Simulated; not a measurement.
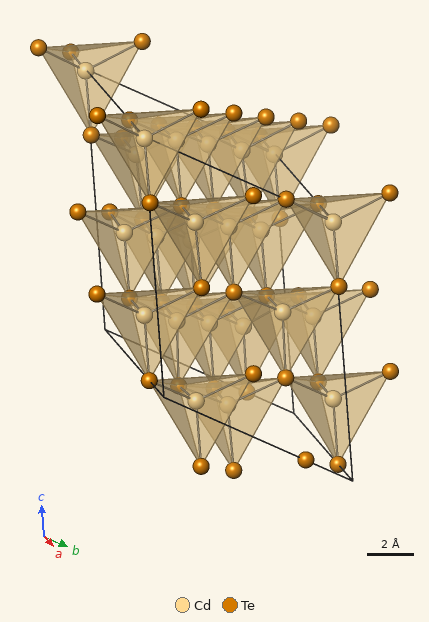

The starting structure (polyhedral view of the cell of the calculation, seen slightly off an axis; polyhedra are completed across the faces of the cell). An atom can appear more than once, as a periodic image.

**Run report: Cd$_{15}$Te$_{16}$, geometry relaxation (part 1 of 2)**

System: Cd$_{15}$Te$_{16}$ (defect cell, 31 atoms in the cell).
Method: DFT PBE, scalar-relativistic, plane waves, PAW, no spin polarisation.

The structure derives from a Materials Project entry. It belongs to a series of runs on one base structure; here: Cd vacancy (site a), charge +0, atoms relaxed at the host's cell, started again with a moment of 0 μB.

## Output
```
Engine: dft, x86_64-unknown-linux-gnu
Pseudopotentials: kind: paw
Pseudopotential: Cd, paw, valence charge 20, recommended cutoff 420 eV (normal), Cd.paw
Pseudopotential: Te, paw, valence charge 16, recommended cutoff 420 eV (normal), Te.paw
Functional definition: PBE
  parameter kappa = 0.804
  parameter beta = 0.06672455060314922
  exchange = pbe_x(kappa = kappa, mu = beta*pi^2/3)
  correlation = pbe_c(beta = beta)
Crystal: 31 atoms, lattice volume = 1160.082 Å³
Basis set: ecut = 420 eV, 22663 PW (Γ), exchange–correlation on 160×160×160 points (8 copies of the dense FFT grid, shifted against one another)
Bands: 334, of which v1, the nominal top of the filled ones, is band 278 counted from 1 (277 counted from 0)
Symmetry: 1 space group operations
Space group: P1 (ITA 1), of the structure as read, at distance tolerance 1.1e-4 Å
k-points: 4 of 8 (time reversal used)
Non-local potential: Cd, projectors of the file, l = 0: 3, l = 1: 2, l = 2: 2, l = 3: 1
Non-local potential: Te, projectors of the file, l = 0: 2, l = 1: 2, l = 2: 2, l = 3: 2
PAW form: soft (Blöchl's): semilocal exchange-correlation on the pseudo side does not see the compensation charge
PAW one-centre angular grid: Cd, 590 points (default); XC on 64 Gauss nodes
PAW one-centre angular grid: Te, 590 points (default); XC on 64 Gauss nodes
Initial density: superposition of atomic densities (neutral atoms: chi_scale 0, normalization atom), corrected by the library's trained network
Initial wavefunctions: pseudopotential atomic-orbital guess
Functional: x = pbe(κ = 0.804, μ = 0.2195149727645171), c = pbe(β = 0.06672455060314922)
SCF iter   1: F=—  HF=-235508.166910 eV  |F-HF|=—  |Δ(HF+E_count)|=         —  Δρ=2.19e-3  dr2=2.12e-1  ethr=1.77e-3  ⟨swp⟩=6.0  Hψ=4774  notcnv=0  defer=75
preconditioner: auto → LDOS  [insulator: Δε(μ)=0.029 eV  Ē_g=10.763 eV  σ=0.010 eV  W_gap=0.72  n_scr=248 (ndim 8)  ℏωp=18.1 eV  f_vac=0.209  D(μ)=99.47/eV (n_scr^D=1204)  ε∞_Penn≈3.8  β→1.0]
SCF iter   2: F=—  HF=-235508.152184 eV  |F-HF|=—  |Δ(HF+E_count)|=   1.47e-2  Δρ=1.61e-3  dr2=1.23e-1  ethr=3.82e-5  ⟨swp⟩=2.0  Hψ=2092  notcnv=0  defer=201
SCF iter   3: F=—  HF=-235508.147408 eV  |F-HF|=—  |Δ(HF+E_count)|=   4.78e-3  Δρ=1.26e-3  dr2=8.84e-2  ethr=2.21e-5  ⟨swp⟩=2.0  Hψ=1164  notcnv=0  defer=201
SCF iter   4: F=—  HF=-235508.142992 eV  |F-HF|=—  |Δ(HF+E_count)|=   4.42e-3  Δρ=1.03e-3  dr2=6.35e-2  ethr=1.59e-5  ⟨swp⟩=2.0  Hψ=1155  notcnv=0  defer=201
SCF iter   5: F=—  HF=-235508.139037 eV  |F-HF|=—  |Δ(HF+E_count)|=   3.96e-3  Δρ=7.75e-4  dr2=3.66e-2  ethr=1.14e-5  ⟨swp⟩=2.0  Hψ=1211  notcnv=0  defer=201
SCF iter   6: F=—  HF=-235508.135730 eV  |F-HF|=—  |Δ(HF+E_count)|=   3.31e-3  Δρ=5.93e-4  dr2=1.51e-2  ethr=6.58e-6  ⟨swp⟩=3.0  Hψ=1778  notcnv=0  defer=201
SCF iter   7: F=—  HF=-235508.134458 eV  |F-HF|=—  |Δ(HF+E_count)|=   1.27e-3  Δρ=4.12e-4  dr2=7.43e-3  ethr=2.71e-6  ⟨swp⟩=2.0  Hψ=1790  notcnv=0  defer=201
SCF iter   8: F=—  HF=-235508.133499 eV  |F-HF|=—  |Δ(HF+E_count)|=   9.59e-4  Δρ=2.26e-4  dr2=2.16e-3  ethr=1.34e-6  ⟨swp⟩=2.0  Hψ=1787  notcnv=0  defer=201
SCF iter   9: F=—  HF=-235508.133385 eV  |F-HF|=—  |Δ(HF+E_count)|=   1.13e-4  Δρ=1.84e-4  dr2=9.43e-4  ethr=3.88e-7  ⟨swp⟩=2.0  Hψ=2114  notcnv=0  defer=201
SCF iter  10: F=—  HF=-235508.133266 eV  |F-HF|=—  |Δ(HF+E_count)|=   1.19e-4  Δρ=9.19e-5  dr2=4.73e-4  ethr=1.70e-7  ⟨swp⟩=2.0  Hψ=1597  notcnv=0  defer=201
SCF iter  11: F=—  HF=-235508.133223 eV  |F-HF|=—  |Δ(HF+E_count)|=   4.33e-5  Δρ=6.37e-5  dr2=2.58e-4  ethr=8.51e-8  ⟨swp⟩=2.0  Hψ=1324  notcnv=0  defer=201
SCF iter  12: F=—  HF=-235508.133206 eV  |F-HF|=—  |Δ(HF+E_count)|=   1.68e-5  Δρ=4.94e-5  dr2=1.57e-4  ethr=4.65e-8  ⟨swp⟩=2.0  Hψ=1321  notcnv=0  defer=201
SCF iter  13: F=—  HF=-235508.133197 eV  |F-HF|=—  |Δ(HF+E_count)|=   8.57e-6  Δρ=4.85e-5  dr2=1.03e-4  ethr=2.83e-8  ⟨swp⟩=2.0  Hψ=1707  notcnv=0  defer=201
SCF iter  14: F=—  HF=-235508.133185 eV  |F-HF|=—  |Δ(HF+E_count)|=   1.17e-5  Δρ=3.39e-5  dr2=5.27e-5  ethr=1.85e-8  ⟨swp⟩=2.0  Hψ=1767  notcnv=0  defer=201
SCF iter  15: F=—  HF=-235508.133180 eV  |F-HF|=—  |Δ(HF+E_count)|=   5.39e-6  Δρ=2.08e-5  dr2=2.02e-5  ethr=9.48e-9  ⟨swp⟩=2.0  Hψ=1720  notcnv=0  defer=201
SCF iter  16: F=-235508.133173 eV  HF=-235508.133181 eV  |F-HF|=7.75e-6  |Δ(HF+E_count)|=   6.46e-7  Δρ=1.54e-5  dr2=9.27e-6  ethr=2.81e-9  ⟨swp⟩=17.5  Hψ=11975  notcnv=0
SCF 1 converged in 16 iterations: F = -235508.133173 eV  dr2 = 9.27e-6
  Residual-converged pass: ⟨swp⟩=1.0  Hψ=1352  notcnv=0  max |occ|·‖R‖ = 6.9e-9 eV (tolerance 1.0e-8 eV)  dr2=9.27e-6  dr2_onsite=1.13e-7  max |Δocc| = 1.0e-10
  greatest PAW one-centre occupation: 1.000 electrons in one spin orbital (limit 2), on the Cd atom at site 7 (counted from 0), in its partial waves of l = 0
relax step   1: F+E_penalty+E_count = -235508.13317298 eV  Δ(F+E_penalty+E_count) = +0.000e0 eV  max|allowed force component| = 1.659e-2 eV/Å  Δτ_max = 0.0000 Å  (16 SCF iters, dr2 threshold 1.56e-5 eV, accepted)
Initial density: handed on by an earlier stage of this run
Initial wavefunctions: those handed on with the density
iter 1 solved again at ethr=1.67e-9 eV; its pass at ethr=3.10e-3 eV (dr2=9.28e-6 eV) is discarded
SCF iter   1: F=—  HF=-235508.133173 eV  |F-HF|=—  |Δ(HF+E_count)|=         —  Δρ=1.54e-5  dr2=9.27e-6  ethr=1.67e-9  ⟨swp⟩=1.0  Hψ=3136  notcnv=0
preconditioner: auto → LDOS  [insulator: Δε(μ)=0.021 eV  Ē_g=10.748 eV  σ=0.010 eV  W_gap=0.78  n_scr=248 (ndim 8)  ℏωp=18.1 eV  f_vac=0.205  D(μ)=114.87/eV (n_scr^D=1480)  ε∞_Penn≈3.8  β→1.0]
SCF iter   2: F=—  HF=-235508.133181 eV  |F-HF|=—  |Δ(HF+E_count)|=   7.80e-6  Δρ=1.38e-5  dr2=7.68e-6  ethr=1.67e-9  ⟨swp⟩=2.2  Hψ=1764  notcnv=0
SCF iter   3: F=—  HF=-235508.133180 eV  |F-HF|=—  |Δ(HF+E_count)|=   3.37e-7  Δρ=1.03e-5  dr2=5.76e-6  ethr=1.38e-9  ⟨swp⟩=2.0  Hψ=1566  notcnv=0
SCF iter   4: F=—  HF=-235508.133180 eV  |F-HF|=—  |Δ(HF+E_count)|=   2.71e-7  Δρ=8.25e-6  dr2=2.55e-6  ethr=1.04e-9  ⟨swp⟩=1.5  Hψ=1258  notcnv=0
SCF iter   5: F=—  HF=-235508.133180 eV  |F-HF|=—  |Δ(HF+E_count)|=   2.08e-7  Δρ=3.83e-6  dr2=9.24e-7  ethr=4.59e-10  ⟨swp⟩=2.0  Hψ=1727  notcnv=0
SCF iter   6: F=—  HF=-235508.133180 eV  |F-HF|=—  |Δ(HF+E_count)|=   5.29e-8  Δρ=1.88e-6  dr2=2.37e-7  ethr=1.66e-10  ⟨swp⟩=2.0  Hψ=1251  notcnv=0
SCF iter   7: F=—  HF=-235508.133180 eV  |F-HF|=—  |Δ(HF+E_count)|=   1.08e-8  Δρ=1.47e-6  dr2=1.45e-7  ethr=4.26e-11  ⟨swp⟩=1.0  Hψ=1135  notcnv=0
SCF iter   8: F=-235508.133180 eV  HF=-235508.133180 eV  |F-HF|=7.33e-8  |Δ(HF+E_count)|=   8.91e-9  Δρ=1.16e-6  dr2=8.10e-8  ethr=1.80e-11  ⟨swp⟩=8.0  Hψ=7103  notcnv=0
SCF 2 converged in 8 iterations: F = -235508.133180 eV  dr2 = 8.10e-8
  greatest PAW one-centre occupation: 1.000 electrons in one spin orbital (limit 2), on the Cd atom at site 14 (counted from 0), in its partial waves of l = 0
relax step   2: F+E_penalty+E_count = -235508.13317983 eV  Δ(F+E_penalty+E_count) = -6.851e-6 eV  max|allowed force component| = 1.691e-2 eV/Å  Δτ_max = 0.0000 Å  (8 SCF iters, accepted)
```

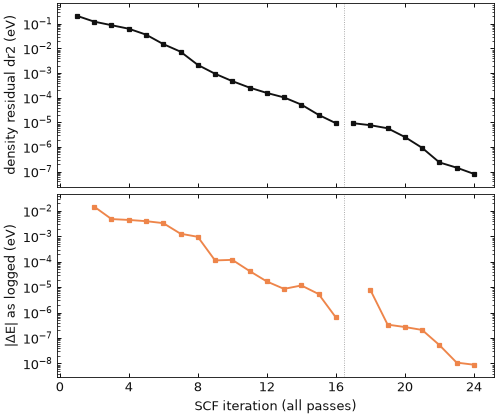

Convergence of the self-consistent field: density residual dr2 and size of the energy change against the SCF iteration. The dotted lines part the SCF passes of the relaxation: geometry steps, rejected trials and re-solves on a re-selected basis. The passes take 16 and 8 iterations.

```
SCF converged after 8 iterations
Free energy (F): -235508.133180 eV
Harris-Foulkes:  -235508.133180 eV  (|F-HF|=7.33e-8)
Internal energy: -235508.127439 eV  (E = F + TS)
E sigma→0 (E₀):  -235508.130309 eV
Entropy (-TS):   -0.005741 eV (-0.185 meV/atom)
Fermi energy:    6.000013 eV
--- Per-component energies (eV) ---
  E_band       = -12717.735481
  E_kinetic    = 10440.464912
  E_local      = -86554.924763  (includes V_loc(G=0)·N_el)
  E_nonlocal   = -4462.936218
  E_hartree    = 43511.262467
  E_xc         = -4625.914103
  E_vxc        = -4971.550307  (∫ρ·V_xc dr)
  E_paw        = -135851.344130  (= ΣΔE_a)
  E_vpaw       = -14191.314165  (= ΣTr[D̂ρ^β])
  E_aug_tail   = -0.002579  (compensation charges beyond the density's cutoff)
  E_ewald      = -57964.733025
  E_smearing   = -0.005741  (= −TS)
  E_closure    = -0.000000  (closes the sum)
  Σ components = -235508.133180   (vs F -235508.133180, Δ=0.00e0)
--- Forces (eV/Å), atoms counted from 1 ---
  atom   1  Cd    -0.00223190     0.00499729    -0.00193865
  atom   2  Cd     0.00216772    -0.00111279    -0.00154420
  atom   3  Cd     0.00223280    -0.00299658    -0.00962018
  atom   4  Cd     0.00500391    -0.00244122    -0.00249549
  atom   5  Cd     0.00267566     0.00773993     0.00363102
  atom   6  Cd     0.00277188     0.00113632     0.00079624
  atom   7  Cd     0.00510348     0.00535827     0.01690800
  atom   8  Cd    -0.01464927     0.00467190    -0.00540351
  atom   9  Cd    -0.00317722    -0.00546731     0.00311186
  atom  10  Cd    -0.00321288     0.00251696    -0.00812396
  atom  11  Cd    -0.00144200     0.00242545    -0.00074721
  atom  12  Cd    -0.00676986    -0.00309175     0.00300296
  atom  13  Cd     0.00464882    -0.01472911    -0.00550632
  atom  14  Cd    -0.00257820    -0.00248051     0.00650232
  atom  15  Cd     0.00575274     0.00162508     0.00196621
  atom  16  Te    -0.00036000    -0.00099844    -0.00373169
  atom  17  Te     0.00658907     0.00073903     0.00613141
  atom  18  Te    -0.00650501     0.00018885    -0.00699925
  atom  19  Te     0.00719722    -0.00025002    -0.00624876
  atom  20  Te     0.00072112     0.00586459     0.00465213
  atom  21  Te     0.00310183    -0.00221878     0.00309695
  atom  22  Te    -0.00916610    -0.00992125    -0.00172269
  atom  23  Te     0.00410967     0.00446298    -0.00561768
  atom  24  Te    -0.00726404     0.00775965     0.00054593
  atom  25  Te     0.00159299    -0.00964991     0.00943565
  atom  26  Te     0.00022600     0.00749240    -0.00669934
  atom  27  Te     0.00056062    -0.00673336    -0.00609439
  atom  28  Te    -0.01011928     0.00121052     0.00931821
  atom  29  Te     0.00661662    -0.00601250     0.00014987
  atom  30  Te     0.00626409     0.00659778     0.00002803
  atom  31  Te     0.00012721     0.00330444     0.00322704
  max |Σ_I F_I| component: 1.23e-5 eV/Å
--- Band table (eV) ---
  k-point 0: bands = ["-95.7814", "-95.7814", "-95.7810", "-95.7593", "-95.7592", "-95.7592", "-95.7585", "-95.7583", "-95.7583", "-95.7581", ... 124 levels left out ..., "-29.6304", "-29.6299", "-29.6299", "-29.6265", "-29.6254", "-29.6247", "-4.4085", "-4.4083", "-4.4075", "-4.3460", "-4.2082", "-4.2079", "-4.2072", "-4.2071", "-4.2069", "-4.2067", "-4.2057", "-4.2053", "-4.0935", "-4.0120", "-4.0119", "-4.0116", "-1.8223", "-1.8221", "-1.8221", "-1.8213", "-1.8210", "-1.8122", "-1.8122",
      "-1.8122", "-1.7819", "-1.7808", "-1.7806", "-1.7806", "-1.7756", "-1.7755", "-1.7755", "-1.7701", "-1.7701", "-1.7661", "-1.7660", "-1.7656", "-1.7627", "-1.7626", "-1.7626", "-1.7541", "-1.7540", "-1.7511", "-1.7508", "-1.7505", "-1.7463", "-1.6908", "-1.6906", "-1.6904", "-1.6813", "-1.6813", "-1.6813", "-1.6787", "-1.6786", "-1.6783", "-1.6661", "-1.6613", "-1.6607", "-1.6605", "-1.6595", "-1.6595", "-1.6543", "-1.6477", "-1.6476",
      "-1.6471", "-1.6447", "-1.6445", "-1.6445", "-1.6310", "-1.6309", "-1.6309", "-1.6283", "-1.6281", "-1.6273", "-1.6267", "-1.6265", "-1.6259", "-1.6235", "-1.6234", "-1.6228", "-1.3625", "-1.3611", "-1.3607", "-1.3122", "-1.3120", "-1.3082", "-1.3082", "-1.3081", "-1.3068", "-1.3066", "-1.3065", "-1.2647", "2.4605", "2.4612", "2.4624", "2.4782", "2.4787", "2.4804", "2.4839", "2.4841", "2.4981", "2.4984", "2.4986", "3.2332",
      "3.6894", "3.6899", "3.6908", "4.1971", "4.3570", "4.3571", "4.3811", "4.3813", "4.3818", "4.4262", "4.4264", "4.4271", "4.5204", "4.5210", "4.5213", "4.9263", "4.9902", "4.9910", "4.9911", "5.0190", "5.0199", "5.0484", "5.0663", "5.0663", "5.0668", "5.2848", "5.2852", "5.2856", "5.8527", "5.8531", "5.8535", "5.8539", "5.8541", "6.0150", "6.0158", "6.0173", "8.1392", "8.1420", "8.1425", "8.3857",
      "9.0603", "9.0612", "9.1439", "9.1442", "9.1449", "9.1988", "9.1989", "9.2011", "9.2504", "9.2560", "9.2567", "10.0651", "10.5550", "10.5586", "10.5598", "10.6775", "10.6831", "10.6837", "10.7217", "10.7235", "10.8072", "10.8087", "10.8092", "11.3740", "11.3745", "11.4092", "11.4243", "11.4244", "11.4257", "11.4341", "11.4346", "11.4352", "11.7780", "11.7787", "11.7806", "12.3635", "12.3641", "12.3642", "12.3650", "12.3846",
      "12.3860", "12.3914", "12.4263", "12.4268", "12.5126", "12.5135", "12.5161", "12.8275", "12.8605", "12.8616", "12.8618"]
  k-point 1: bands = ["-95.7814", "-95.7814", "-95.7810", "-95.7593", "-95.7592", "-95.7592", "-95.7585", "-95.7583", "-95.7583", "-95.7581", ... 124 levels left out ..., "-29.6304", "-29.6299", "-29.6299", "-29.6265", "-29.6254", "-29.6247", "-4.4953", "-4.3342", "-4.3165", "-4.3157", "-4.2965", "-4.2451", "-4.2351", "-4.2350", "-4.2222", "-4.1862", "-4.1716", "-4.1712", "-4.1091", "-4.0103", "-4.0054", "-4.0051", "-1.8295", "-1.8295", "-1.8067", "-1.8033", "-1.8027", "-1.8026", "-1.8025",
      "-1.7974", "-1.7974", "-1.7964", "-1.7943", "-1.7887", "-1.7868", "-1.7854", "-1.7854", "-1.7845", "-1.7810", "-1.7810", "-1.7751", "-1.7655", "-1.7653", "-1.7635", "-1.7578", "-1.7578", "-1.7559", "-1.7524", "-1.7481", "-1.7326", "-1.7321", "-1.7319", "-1.7116", "-1.6904", "-1.6900", "-1.6827", "-1.6739", "-1.6739", "-1.6736", "-1.6666", "-1.6656", "-1.6587", "-1.6583", "-1.6522", "-1.6476", "-1.6465", "-1.6425", "-1.6414", "-1.6392",
      "-1.6385", "-1.6385", "-1.6378", "-1.6373", "-1.6366", "-1.6355", "-1.6352", "-1.6336", "-1.6268", "-1.6265", "-1.6244", "-1.6225", "-1.6187", "-1.5735", "-1.5730", "-1.5576", "-1.5427", "-1.4114", "-1.4055", "-1.4054", "-1.3937", "-1.3479", "-1.2688", "-1.2684", "-1.2588", "-1.2473", "-1.2208", "-1.2208", "2.3232", "2.3366", "2.4479", "2.4527", "2.4529", "2.4664", "2.4669", "2.4830", "2.4835", "2.6267", "2.9909", "3.3376",
      "3.3392", "3.3400", "4.0070", "4.0374", "4.0856", "4.0860", "4.2505", "4.3662", "4.4797", "4.4909", "4.4915", "4.7967", "4.7970", "4.8957", "4.9187", "4.9235", "4.9238", "4.9380", "4.9529", "4.9533", "4.9573", "4.9649", "5.0987", "5.0993", "5.1592", "5.3660", "5.4670", "5.5382", "5.5403", "5.5404", "5.5838", "5.6986", "5.6992", "5.7309", "5.9931", "5.9939", "8.1264", "8.6475", "8.6482", "8.6710",
      "8.7525", "8.9339", "9.0879", "9.1691", "9.1722", "9.2774", "9.3861", "9.4285", "9.5969", "9.6788", "9.6881", "9.6901", "9.7432", "9.7452", "10.2762", "10.3307", "10.3871", "10.4043", "10.4065", "10.9789", "11.1211", "11.1739", "11.1771", "11.2458", "11.2746", "11.2752", "11.3041", "11.4561", "11.4570", "11.5931", "11.6504", "11.6513", "11.7017", "11.7214", "11.7413", "11.7427", "11.7479", "11.7851", "11.8159", "12.1868",
      "12.1902", "12.2024", "12.4211", "12.4274", "12.4287", "12.7511", "12.9264", "12.9269", "13.0866", "13.4249", "13.5903"]
```

Time and hardware: the PBE relaxation behind this (31 atoms in its input) took 1.9 min on 4 threads of virtual AMD Turin (Zen 5), with a peak memory of 6.5 GiB. Launch command: `dft run input.yaml --threads 4 --pin off --max-ram 10240MiB --backend cpu --events-out ev --progress --plain --runs-dir out`. The machine was shared, and the program was a development build.
